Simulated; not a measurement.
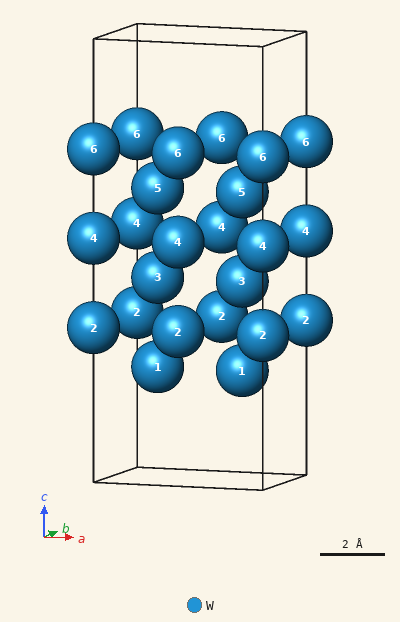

Figure 1. The input geometry (spheres-only view of the 2 × 1 repeat of the cell, with the vacuum cut short, seen slightly off an axis; atoms are numbered from 1 in the order of the input). An atom can appear more than once, as a periodic image.

**Geometry relaxation of W (part 1 of 2)**

W (slab, 6 atoms in the cell), computed with DFT r2SCAN, scalar-relativistic, plane waves, PAW, no spin polarisation.

The structure derives from an entry of the Crystallography Open Database. The input holds or restrains some coordinates. It belongs to a series of runs on one base structure; here: clean slab, lower half held. Figures and captions count atoms from 1; the log counts them from 0 in places.

### Input file
```yaml
crystal:
  lattice:
    - [2.8405558792, 0.0, 0.0]
    - [0.0, 4.017152649, 0.0]
    - [0.0, 0.0, 24.1013896979]
  atoms:
    - { symbol: W, position: [0.5, 0.5, 0.3526767587] }
    - { symbol: W, position: [0.0, 0.0, 0.4116060552] }
    - { symbol: W, position: [0.5, 0.5, 0.4705353517] }
    - { symbol: W, position: [0.0, 0.0, 0.5294646483] }
    - { symbol: W, position: [0.5, 0.5, 0.5883939448] }
    - { symbol: W, position: [0.0, 0.0, 0.6473232413] }
basis:
  ecutwfc: 500
kpoints:
  mp_grid: { grid: [10, 7, 1] }
hamiltonian:
  xc: r2scan
scf:
  occupations: { method: gaussian, width: 0.1 }
output:
  forces: true
  eigenvalues: true
  write_density: true
  write_potential: true
  elf: true
  volumetric_format: npy
relax:
  adjacent_minimum: "off"
  f_tol: 0.03
  max_steps: 70
  constraints: [{ sites: [0, 1, 2] }]
efield:
  axis: 3
  dipole_correction: true
  ramp_width: 0.04
```

Hardware: 2 threads of Arm Neoverse V2, 24 GiB of memory available, shared host.

Launch command:
```bash
dft run input.yaml --threads 2 --pin off --max-ram 5120MiB --backend cpu --events-out ev --progress --plain --runs-dir out
```

### Log
```
Engine: dft, aarch64-unknown-linux-gnu
Pseudopotentials: kind: paw
Pseudopotential: W, paw, valence charge 14, recommended cutoff 500 eV (meta_gga), W.paw
Functional definition: r2SCAN
  parameter k0 = 0.174
  parameter k1 = 0.065
  parameter a1 = 4.9479
  exchange = r2scan_x(k0 = k0, k1 = k1, a1 = a1)
  correlation = r2scan_c
Crystal: 6 atoms, lattice volume = 275.020 Å³
Basis set: ecut = 500 eV, 6939 PW (Γ), exchange–correlation on 96×120×720 points (64 copies of the dense FFT grid, shifted against one another)
Bands: 51, of which v1, the nominal top of the filled ones, is band 42 counted from 1 (41 counted from 0)
Symmetry: 4 space group operations
k-points: 24 of 70
Non-local potential: W, projectors of the file, l = 0: 3, l = 1: 2, l = 2: 2, l = 3: 1
PAW form: soft (Blöchl's): semilocal exchange-correlation on the pseudo side does not see the compensation charge
PAW frozen core: W, regenerated for the run's functional (the file was generated under x = pbe(κ = 0.804, μ = 0.2195149727645171), c = pbe(β = 0.06672455060314922))
PAW one-centre angular grid: W, 590 points (default); XC on 160 Gauss nodes
Initial density: superposition of atomic densities (neutral atoms: chi_scale 0, normalization atom), corrected by the library's trained network
Initial wavefunctions: pseudopotential atomic-orbital guess
Functional: x = r2scan, c = r2scan; τ floored in thin density (d = 2e-4 eV/Å³)
SCF iter   1: F=—  HF=-62375.579119 eV  |F-HF|=—  |Δ(HF+E_count)|=         —  Δρ=9.77e-3  dr2=2.95e0  dr2_τ=2.75e-1  ethr=1.77e-3  p=0.000 e·Å  D=1.24e-13 V/Å  ΔV_dip=-0.00 eV  dr2_dipole=6.57e-8  V_vac-E_F(+/−)=4.53/4.53 eV  ⟨swp⟩=9.5  Hψ=5968  notcnv=0
efield: sawtooth ramp at fractional position 0.9800 (placed from the atoms, in the widest stretch of the axis that holds none; the zero of the levels goes with the place), width 0.0400; the density the first Hamiltonian is built on has a dipole p = 0.000 e·Å; the dipole correction subtracts the counter field D = 1.24e-13 V/Å, which shifts the + side's vacuum level by -0.00 eV against the − side's; the planar-averaged density in the ramp window peaks in size at 4.0e-6 e/Å³
preconditioner: auto → LDOS  [metal: Δε(μ)=0.008 eV  Ē_g=4.248 eV  σ=0.100 eV  W_gap=0.05  n_scr=48 (ndim 8)  ℏωp=13.4 eV  f_vac=0.555  D(μ)=5.75/eV (n_scr^D=32)  β→1.0]
SCF iter   2: F=—  HF=-62375.595431 eV  |F-HF|=—  |Δ(HF+E_count)|=   1.63e-2  Δρ=6.72e-3  dr2=1.38e0  dr2_τ=6.60e-2  ethr=1.77e-3  p=0.000 e·Å  D=7.75e-5 V/Å  ΔV_dip=-0.00 eV  dr2_dipole=1.62e-7  V_vac-E_F(+/−)=3.92/3.92 eV  ⟨swp⟩=2.8  Hψ=1710  notcnv=0  defer=53
SCF iter   3: F=—  HF=-62375.567269 eV  |F-HF|=—  |Δ(HF+E_count)|=   2.82e-2  Δρ=9.31e-4  dr2=1.19e-3  dr2_τ=1.87e-4  ethr=1.64e-3  p=-0.000 e·Å  D=-2.66e-6 V/Å  ΔV_dip=0.00 eV  dr2_dipole=2.12e-9  V_vac-E_F(+/−)=4.17/4.17 eV  ⟨swp⟩=2.0  Hψ=1305  notcnv=0  defer=53
SCF iter   4: F=—  HF=-62375.570841 eV  |F-HF|=—  |Δ(HF+E_count)|=   3.57e-3  Δρ=4.24e-4  dr2=3.57e-3  dr2_τ=9.47e-5  ethr=1.41e-6  p=0.000 e·Å  D=2.20e-5 V/Å  ΔV_dip=-0.00 eV  dr2_dipole=5.25e-8  V_vac-E_F(+/−)=4.17/4.17 eV  ⟨swp⟩=3.2  Hψ=2563  notcnv=0  defer=52
SCF iter   5: F=—  HF=-62375.570886 eV  |F-HF|=—  |Δ(HF+E_count)|=   4.51e-5  Δρ=8.87e-5  dr2=6.51e-5  dr2_τ=1.07e-5  ethr=1.41e-6  p=-0.000 e·Å  D=-2.30e-6 V/Å  ΔV_dip=0.00 eV  dr2_dipole=2.42e-8  V_vac-E_F(+/−)=4.17/4.17 eV  ⟨swp⟩=2.0  Hψ=1493  notcnv=0  defer=52
SCF iter   6: F=-62375.570894 eV  HF=-62375.570896 eV  |F-HF|=1.95e-6  |Δ(HF+E_count)|=   1.01e-5  Δρ=2.95e-5  dr2=5.70e-6  dr2_τ=3.45e-7  ethr=2.68e-8  p=0.000 e·Å  D=7.36e-6 V/Å  ΔV_dip=-0.00 eV  dr2_dipole=8.83e-10  V_vac-E_F(+/−)=4.17/4.17 eV  ⟨swp⟩=24.6  Hψ=14770  notcnv=0
SCF 1 converged in 6 iterations: F = -62375.570894 eV  dr2 = 5.70e-6
  greatest PAW one-centre occupation: 0.999 electrons in one spin orbital (limit 2), on the W atom at site 5 (counted from 0), in its partial waves of l = 0
relax step   1: F+E_penalty+E_count = -62375.57089406 eV  Δ(F+E_penalty+E_count) = +0.000e0 eV  max|allowed force component| = 2.192e0 eV/Å  Δτ_max = 0.0000 Å  (6 SCF iters, dr2 threshold 2.25e-5 eV, accepted)
Initial density: handed on by an earlier stage of this run
Initial wavefunctions: those handed on with the density
iter 1 solved again at ethr=1.70e-3 eV; its pass at ethr=3.10e-3 eV (dr2=1.43e0 eV) is discarded
SCF iter   1: F=—  HF=-62374.961466 eV  |F-HF|=—  |Δ(HF+E_count)|=         —  Δρ=1.35e-2  dr2=1.49e0  dr2_τ=7.83e0  ethr=1.70e-3  p=0.000 e·Å  D=7.67e-6 V/Å  ΔV_dip=-0.00 eV  dr2_dipole=1.47e-1  V_vac-E_F(+/−)=4.14/4.14 eV  ⟨swp⟩=1.5  Hψ=4848  notcnv=0  defer=35
efield: sawtooth ramp at fractional position 0.9800 (handed on by an earlier solve), width 0.0400; the density the first Hamiltonian is built on has a dipole p = 0.000 e·Å; the dipole correction subtracts the counter field D = 7.67e-6 V/Å, which shifts the + side's vacuum level by -0.00 eV against the − side's; the planar-averaged density in the ramp window peaks in size at 1.6e-6 e/Å³
preconditioner: auto → LDOS  [metal: Δε(μ)=0.021 eV  Ē_g=4.352 eV  σ=0.100 eV  W_gap=0.12  n_scr=48 (ndim 8)  ℏωp=13.4 eV  f_vac=0.563  D(μ)=6.24/eV (n_scr^D=32)  β→1.0]
SCF iter   2: F=—  HF=-62376.003767 eV  |F-HF|=—  |Δ(HF+E_count)|=    1.04e0  Δρ=7.94e-3  dr2=3.96e-1  dr2_τ=3.51e-2  ethr=1.70e-3  p=0.011 e·Å  D=7.34e-3 V/Å  ΔV_dip=-0.18 eV  dr2_dipole=1.84e-3  V_vac-E_F(+/−)=4.04/4.21 eV  ⟨swp⟩=3.2  Hψ=2238  notcnv=0  defer=35
SCF iter   3: F=—  HF=-62375.962106 eV  |F-HF|=—  |Δ(HF+E_count)|=   4.17e-2  Δρ=2.48e-3  dr2=2.21e-1  dr2_τ=1.93e-3  ethr=4.71e-4  p=-0.004 e·Å  D=-2.80e-3 V/Å  ΔV_dip=0.07 eV  dr2_dipole=7.76e-2  V_vac-E_F(+/−)=4.26/4.19 eV  ⟨swp⟩=2.8  Hψ=2380  notcnv=0  defer=50
SCF iter   4: F=—  HF=-62375.963756 eV  |F-HF|=—  |Δ(HF+E_count)|=   1.65e-3  Δρ=1.52e-3  dr2=2.05e-2  dr2_τ=3.42e-4  ethr=2.63e-4  p=-0.011 e·Å  D=-7.39e-3 V/Å  ΔV_dip=0.18 eV  dr2_dipole=1.13e-3  V_vac-E_F(+/−)=4.35/4.17 eV  ⟨swp⟩=1.2  Hψ=1228  notcnv=0  defer=50
SCF iter   5: F=—  HF=-62375.961524 eV  |F-HF|=—  |Δ(HF+E_count)|=   2.23e-3  Δρ=4.53e-4  dr2=5.97e-4  dr2_τ=1.30e-5  ethr=2.45e-5  p=-0.011 e·Å  D=-7.01e-3 V/Å  ΔV_dip=0.17 eV  dr2_dipole=1.09e-5  V_vac-E_F(+/−)=4.34/4.17 eV  ⟨swp⟩=2.0  Hψ=1594  notcnv=0  defer=50
SCF iter   6: F=—  HF=-62375.961989 eV  |F-HF|=—  |Δ(HF+E_count)|=   4.65e-4  Δρ=1.77e-4  dr2=2.14e-4  dr2_τ=6.34e-6  ethr=7.11e-7  p=-0.011 e·Å  D=-7.55e-3 V/Å  ΔV_dip=0.18 eV  dr2_dipole=5.83e-5  V_vac-E_F(+/−)=4.35/4.17 eV  ⟨swp⟩=2.8  Hψ=2164  notcnv=0  defer=50
SCF iter   7: F=—  HF=-62375.962099 eV  |F-HF|=—  |Δ(HF+E_count)|=   1.10e-4  Δρ=6.92e-5  dr2=1.05e-4  dr2_τ=1.14e-6  ethr=2.55e-7  p=-0.012 e·Å  D=-7.80e-3 V/Å  ΔV_dip=0.19 eV  dr2_dipole=3.05e-5  V_vac-E_F(+/−)=4.36/4.17 eV  ⟨swp⟩=2.0  Hψ=1603  notcnv=0  defer=50
SCF iter   8: F=-62375.962108 eV  HF=-62375.962113 eV  |F-HF|=4.57e-6  |Δ(HF+E_count)|=   1.36e-5  Δρ=2.10e-5  dr2=5.30e-6  dr2_τ=1.61e-7  ethr=1.19e-7  p=-0.012 e·Å  D=-7.98e-3 V/Å  ΔV_dip=0.19 eV  dr2_dipole=1.40e-6  V_vac-E_F(+/−)=4.37/4.17 eV  ⟨swp⟩=23.5  Hψ=12990  notcnv=0
SCF 2 converged in 8 iterations: F = -62375.962108 eV  dr2 = 5.30e-6
relax step   2: F+E_penalty+E_count = -62375.96210811 eV  Δ(F+E_penalty+E_count) = -3.912e-1 eV  max|allowed force component| = 6.703e-1 eV/Å  Δτ_max = 0.1950 Å  (8 SCF iters, dr2 threshold 1.00e-4 eV, accepted)
SCF iter   1: F=—  HF=-62374.988806 eV  |F-HF|=—  |Δ(HF+E_count)|=         —  Δρ=1.62e-2  dr2=6.26e0  dr2_τ=7.83e0  ethr=3.10e-3  p=-0.012 e·Å  D=-7.98e-3 V/Å  ΔV_dip=0.19 eV  dr2_dipole=1.52e0  V_vac-E_F(+/−)=4.32/4.12 eV  ⟨swp⟩=5.9  Hψ=3298  notcnv=0  defer=20
efield: sawtooth ramp at fractional position 0.9800 (handed on by an earlier solve), width 0.0400; the density the first Hamiltonian is built on has a dipole p = -0.012 e·Å; the dipole correction subtracts the counter field D = -7.98e-3 V/Å, which shifts the + side's vacuum level by +0.19 eV against the − side's; the planar-averaged density in the ramp window peaks in size at 1.3e-6 e/Å³
preconditioner: auto → LDOS  [metal: Δε(μ)=0.016 eV  Ē_g=4.508 eV  σ=0.100 eV  W_gap=0.09  n_scr=48 (ndim 8)  ℏωp=13.4 eV  f_vac=0.571  D(μ)=4.46/eV (n_scr^D=22)  β→1.0]
SCF iter   2: F=—  HF=-62376.510656 eV  |F-HF|=—  |Δ(HF+E_count)|=    1.52e0  Δρ=1.84e-2  dr2=1.34e1  dr2_τ=2.62e-1  ethr=3.10e-3  p=0.048 e·Å  D=3.19e-2 V/Å  ΔV_dip=-0.77 eV  dr2_dipole=3.74e0  V_vac-E_F(+/−)=3.47/4.24 eV  ⟨swp⟩=3.1  Hψ=2562  notcnv=0  defer=48
SCF iter   3: F=—  HF=-62376.064678 eV  |F-HF|=—  |Δ(HF+E_count)|=   4.46e-1  Δρ=4.73e-3  dr2=1.19e0  dr2_τ=1.65e-3  ethr=3.10e-3  p=0.012 e·Å  D=7.91e-3 V/Å  ΔV_dip=-0.19 eV  dr2_dipole=5.18e-1  V_vac-E_F(+/−)=4.02/4.21 eV  ⟨swp⟩=2.2  Hψ=1725  notcnv=0  defer=48
SCF iter   4: F=—  HF=-62376.048061 eV  |F-HF|=—  |Δ(HF+E_count)|=   1.66e-2  Δρ=1.59e-3  dr2=5.60e-2  dr2_τ=3.06e-3  ethr=1.42e-3  p=-0.004 e·Å  D=-2.48e-3 V/Å  ΔV_dip=0.06 eV  dr2_dipole=1.06e-3  V_vac-E_F(+/−)=4.20/4.14 eV  ⟨swp⟩=1.3  Hψ=1390  notcnv=0  defer=47
SCF iter   5: F=—  HF=-62376.041388 eV  |F-HF|=—  |Δ(HF+E_count)|=   6.67e-3  Δρ=4.53e-4  dr2=7.70e-3  dr2_τ=6.36e-5  ethr=6.67e-5  p=-0.009 e·Å  D=-5.85e-3 V/Å  ΔV_dip=0.14 eV  dr2_dipole=2.94e-3  V_vac-E_F(+/−)=4.28/4.14 eV  ⟨swp⟩=2.0  Hψ=1636  notcnv=0  defer=51
SCF iter   6: F=—  HF=-62376.041476 eV  |F-HF|=—  |Δ(HF+E_count)|=   8.76e-5  Δρ=2.04e-4  dr2=1.14e-3  dr2_τ=1.41e-5  ethr=9.17e-6  p=-0.010 e·Å  D=-6.26e-3 V/Å  ΔV_dip=0.15 eV  dr2_dipole=2.39e-4  V_vac-E_F(+/−)=4.29/4.14 eV  ⟨swp⟩=1.5  Hψ=1274  notcnv=0  defer=52
SCF iter   7: F=—  HF=-62376.041479 eV  |F-HF|=—  |Δ(HF+E_count)|=   2.80e-6  Δρ=7.11e-5  dr2=9.18e-5  dr2_τ=3.19e-6  ethr=1.36e-6  p=-0.010 e·Å  D=-6.80e-3 V/Å  ΔV_dip=0.16 eV  dr2_dipole=1.50e-5  V_vac-E_F(+/−)=4.31/4.14 eV  ⟨swp⟩=2.0  Hψ=1629  notcnv=0  defer=52
SCF iter   8: F=-62376.041480 eV  HF=-62376.041481 eV  |F-HF|=5.21e-7  |Δ(HF+E_count)|=   2.07e-6  Δρ=2.72e-5  dr2=3.97e-6  dr2_τ=3.28e-7  ethr=3.34e-8  p=-0.011 e·Å  D=-7.12e-3 V/Å  ΔV_dip=0.17 eV  dr2_dipole=8.32e-7  V_vac-E_F(+/−)=4.32/4.14 eV  ⟨swp⟩=25.2  Hψ=15168  notcnv=0
SCF 3 converged in 8 iterations: F = -62376.041480 eV  dr2 = 3.97e-6
  greatest PAW one-centre occupation: 0.999 electrons in one spin orbital (limit 2), on the W atom at site 0 (counted from 0), in its partial waves of l = 0
relax step   3: F+E_penalty+E_count = -62376.04148038 eV  Δ(F+E_penalty+E_count) = -7.937e-2 eV  max|allowed force component| = 3.363e-1 eV/Å  Δτ_max = 0.1953 Å  (8 SCF iters, dr2 threshold 2.81e-5 eV, accepted)
SCF iter   1: F=—  HF=-62376.013021 eV  |F-HF|=—  |Δ(HF+E_count)|=         —  Δρ=1.59e-3  dr2=2.18e-2  dr2_τ=8.86e-2  ethr=8.20e-4  p=-0.011 e·Å  D=-7.12e-3 V/Å  ΔV_dip=0.17 eV  dr2_dipole=1.81e-5  V_vac-E_F(+/−)=4.32/4.15 eV  ⟨swp⟩=2.1  Hψ=1799  notcnv=0  defer=45
efield: sawtooth ramp at fractional position 0.9800 (handed on by an earlier solve), width 0.0400; the density the first Hamiltonian is built on has a dipole p = -0.011 e·Å; the dipole correction subtracts the counter field D = -7.12e-3 V/Å, which shifts the + side's vacuum level by +0.17 eV against the − side's; the planar-averaged density in the ramp window peaks in size at 1.4e-6 e/Å³
preconditioner: auto → LDOS  [metal: Δε(μ)=0.008 eV  Ē_g=4.441 eV  σ=0.100 eV  W_gap=0.05  n_scr=48 (ndim 8)  ℏωp=13.4 eV  f_vac=0.568  D(μ)=5.39/eV (n_scr^D=32)  β→1.0]
SCF iter   2: F=—  HF=-62376.046814 eV  |F-HF|=—  |Δ(HF+E_count)|=   3.38e-2  Δρ=1.01e-3  dr2=1.97e-2  dr2_τ=6.59e-4  ethr=2.60e-5  p=-0.013 e·Å  D=-8.84e-3 V/Å  ΔV_dip=0.21 eV  dr2_dipole=3.46e-4  V_vac-E_F(+/−)=4.36/4.15 eV  ⟨swp⟩=2.5  Hψ=2315  notcnv=0  defer=45
SCF iter   3: F=—  HF=-62376.045384 eV  |F-HF|=—  |Δ(HF+E_count)|=   1.43e-3  Δρ=2.58e-4  dr2=2.38e-4  dr2_τ=1.70e-5  ethr=2.35e-5  p=-0.012 e·Å  D=-7.62e-3 V/Å  ΔV_dip=0.18 eV  dr2_dipole=3.02e-6  V_vac-E_F(+/−)=4.33/4.15 eV  ⟨swp⟩=2.0  Hψ=1574  notcnv=0  defer=45
SCF iter   4: F=—  HF=-62376.045426 eV  |F-HF|=—  |Δ(HF+E_count)|=   4.20e-5  Δρ=1.05e-4  dr2=8.69e-5  dr2_τ=9.63e-6  ethr=2.83e-7  p=-0.011 e·Å  D=-7.17e-3 V/Å  ΔV_dip=0.17 eV  dr2_dipole=2.59e-6  V_vac-E_F(+/−)=4.32/4.15 eV  ⟨swp⟩=3.0  Hψ=2409  notcnv=0  defer=45
SCF iter   5: F=-62376.045425 eV  HF=-62376.045425 eV  |F-HF|=4.44e-7  |Δ(HF+E_count)|=   1.01e-6  Δρ=3.53e-5  dr2=6.52e-6  dr2_τ=6.00e-7  ethr=1.26e-8  p=-0.011 e·Å  D=-7.08e-3 V/Å  ΔV_dip=0.17 eV  dr2_dipole=2.79e-7  V_vac-E_F(+/−)=4.32/4.15 eV  ⟨swp⟩=21.2  Hψ=13860  notcnv=0
SCF 4 converged in 5 iterations: F = -62376.045425 eV  dr2 = 6.52e-6
relax step   4: F+E_penalty+E_count = -62376.04542546 eV  Δ(F+E_penalty+E_count) = -3.945e-3 eV  max|allowed force component| = 1.180e-2 eV/Å  Δτ_max = 0.0260 Å  (5 SCF iters, dr2 threshold 1.06e-5 eV, accepted)
iter 1 solved again at ethr=7.76e-9 eV; its pass at ethr=3.10e-3 eV (dr2=6.52e-6 eV) is discarded
SCF iter   1: F=—  HF=-62376.045425 eV  |F-HF|=—  |Δ(HF+E_count)|=         —  Δρ=3.53e-5  dr2=6.52e-6  dr2_τ=6.00e-7  ethr=7.76e-9  p=-0.011 e·Å  D=-7.08e-3 V/Å  ΔV_dip=0.17 eV  dr2_dipole=2.80e-7  V_vac-E_F(+/−)=4.32/4.15 eV  ⟨swp⟩=1.0  Hψ=3024  notcnv=0
efield: sawtooth ramp at fractional position 0.9800 (handed on by an earlier solve), width 0.0400; the density the first Hamiltonian is built on has a dipole p = -0.011 e·Å; the dipole correction subtracts the counter field D = -7.08e-3 V/Å, which shifts the + side's vacuum level by +0.17 eV against the − side's; the planar-averaged density in the ramp window peaks in size at 1.3e-6 e/Å³
preconditioner: auto → LDOS  [metal: Δε(μ)=0.006 eV  Ē_g=4.446 eV  σ=0.100 eV  W_gap=0.03  n_scr=48 (ndim 8)  ℏωp=13.4 eV  f_vac=0.568  D(μ)=5.46/eV (n_scr^D=32)  β→1.0]
SCF iter   2: F=—  HF=-62376.045429 eV  |F-HF|=—  |Δ(HF+E_count)|=   3.83e-6  Δρ=1.74e-5  dr2=1.24e-6  dr2_τ=9.13e-8  ethr=7.76e-9  p=-0.011 e·Å  D=-6.97e-3 V/Å  ΔV_dip=0.17 eV  dr2_dipole=4.35e-8  V_vac-E_F(+/−)=4.32/4.15 eV  ⟨swp⟩=2.2  Hψ=1655  notcnv=0
SCF iter   3: F=—  HF=-62376.045429 eV  |F-HF|=—  |Δ(HF+E_count)|=   5.95e-7  Δρ=1.32e-5  dr2=1.41e-6  dr2_τ=5.34e-8  ethr=1.48e-9  p=-0.011 e·Å  D=-6.92e-3 V/Å  ΔV_dip=0.17 eV  dr2_dipole=1.12e-7  V_vac-E_F(+/−)=4.32/4.15 eV  ⟨swp⟩=2.9  Hψ=2198  notcnv=0
SCF iter   4: F=-62376.045429 eV  HF=-62376.045429 eV  |F-HF|=2.30e-8  |Δ(HF+E_count)|=   5.84e-8  Δρ=2.08e-6  dr2=3.95e-8  dr2_τ=2.07e-9  ethr=1.19e-10  p=-0.010 e·Å  D=-6.86e-3 V/Å  ΔV_dip=0.17 eV  dr2_dipole=4.82e-9  V_vac-E_F(+/−)=4.31/4.15 eV  ⟨swp⟩=13.5  Hψ=11117  notcnv=0
SCF 5 converged in 4 iterations: F = -62376.045429 eV  dr2 = 3.95e-8
relax step   5: F+E_penalty+E_count = -62376.04542947 eV  Δ(F+E_penalty+E_count) = -4.013e-6 eV  max|allowed force component| = 1.106e-2 eV/Å  Δτ_max = 0.0000 Å  (4 SCF iters, accepted)
iter 1 solved again at ethr=4.70e-11 eV; its pass at ethr=3.10e-3 eV (dr2=3.95e-8 eV) is discarded
SCF iter   1: F=—  HF=-62376.045429 eV  |F-HF|=—  |Δ(HF+E_count)|=         —  Δρ=2.08e-6  dr2=3.95e-8  dr2_τ=2.07e-9  ethr=4.70e-11  p=-0.010 e·Å  D=-6.86e-3 V/Å  ΔV_dip=0.17 eV  dr2_dipole=4.82e-9  V_vac-E_F(+/−)=4.31/4.15 eV  ⟨swp⟩=1.0  Hψ=3797  notcnv=0
efield: sawtooth ramp at fractional position 0.9800 (kept from the solve that this one continues, or follows in the run), width 0.0400; the density the first Hamiltonian is built on has a dipole p = -0.010 e·Å; the dipole correction subtracts the counter field D = -6.86e-3 V/Å, which shifts the + side's vacuum level by +0.17 eV against the − side's; the planar-averaged density in the ramp window peaks in size at 1.3e-6 e/Å³
SCF iter   2: F=-62376.045429 eV  HF=-62376.045430 eV  |F-HF|=2.99e-8  |Δ(HF+E_count)|=   1.39e-8  Δρ=1.62e-6  dr2=3.57e-8  dr2_τ=1.32e-9  ethr=4.70e-11  p=-0.010 e·Å  D=-6.86e-3 V/Å  ΔV_dip=0.17 eV  dr2_dipole=2.82e-11  V_vac-E_F(+/−)=4.31/4.15 eV  ⟨swp⟩=13.0  Hψ=9675  notcnv=0
SCF 6 converged in 2 iterations: F = -62376.045429 eV  dr2 = 3.57e-8
```

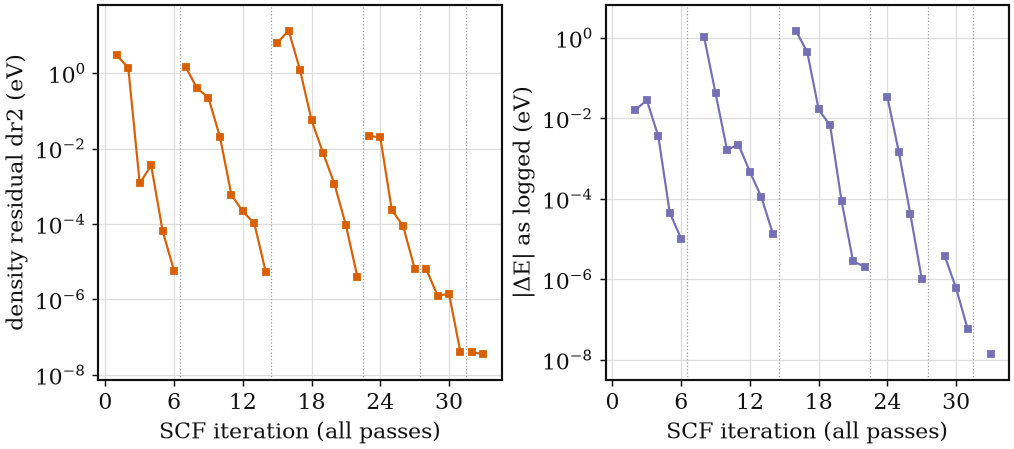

Figure 2. Convergence of the self-consistent field: density residual dr2 and size of the energy change against the SCF iteration. Dotted lines part the SCF passes that the log prints in full.
